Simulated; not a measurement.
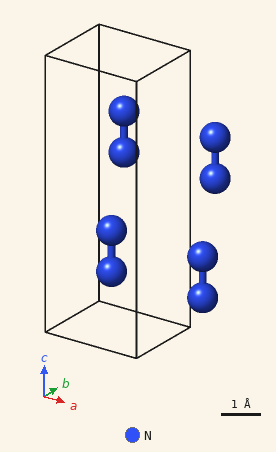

Solid N (built on the database structure type), before the relaxation. A ball-and-stick model of the cell of the calculation, repeated 2 × 1 × 1 with one cell outlined, seen slightly off an axis.

These are results of an electronic-structure code, DFT, r2SCAN+rVV10, plane waves, PAW, not measurements.

Input file:
```yaml
crystal:
  lattice:
    - [3.8218894236, 0.0, 0.0]
    - [-1.9109447118, 3.3098533313, 0.0]
    - [0.0, 0.0, 7.4228227135]
  atoms:
    - { symbol: "N", position: [0.3333333333, 0.6666666667, 0.3242381292] }
    - { symbol: "N", position: [0.3333333333, 0.6666666667, 0.1757618708] }
    - { symbol: "N", position: [0.6666666667, 0.3333333333, 0.8242381292] }
    - { symbol: "N", position: [0.6666666667, 0.3333333333, 0.6757618708] }
kpoints:
  mp_grid: { grid: [12, 12, 4] }
hamiltonian:
  xc: r2scan
  dispersion: rvv10
scf:
  occupations: { method: fermi_dirac, width: 0.02 }
relax:
  f_tol: 0.005
  cell: {}
```

Command:
```bash
dft run input.yaml --threads 2 --pin off --max-ram 2211MiB --backend cpu --events-out ev --progress --plain --runs-dir out
```

Question: Predict the outcome.

Answer: The energy falls by 5.1 meV per atom in 9 accepted moves (13 points after the start). Largest force component: 1.2 eV/Å at the start, 0.002 eV/Å at the end. The pressure goes from −1.66 to 0.00 GPa. The line search rejected the trial steps at points 9, 10 of the run, counted from 0. The SCF was repeated twice at an unchanged geometry on a basis and grid sized afresh for the cell, which shifted the energy by 0.8 meV per atom at most. The largest moves relative to the cell, 0.020 Å, are those of N1, N2, N3 and N4. N2 goes along +c. The drawn cell changes as follows: a = b 3.822 → 3.579 Å (−6.3 %), c 7.423 → 7.641 Å (+2.9 %); the volume changes by −9.7 %. Among the contacts that change: N1–N2 1.102 → 1.094 Å. The space group stays P6_3/mmc (No. 194). The run took 35 s on 2 threads of AMD EPYC 9R45 96-Core Processor (Zen 5) (shared host), peak memory 0.77 GiB.

After the run, drawn alike:

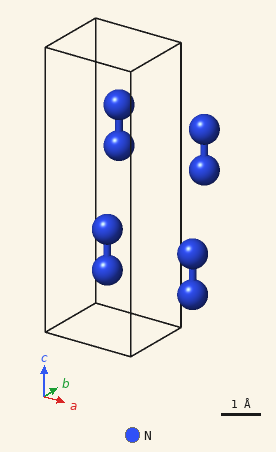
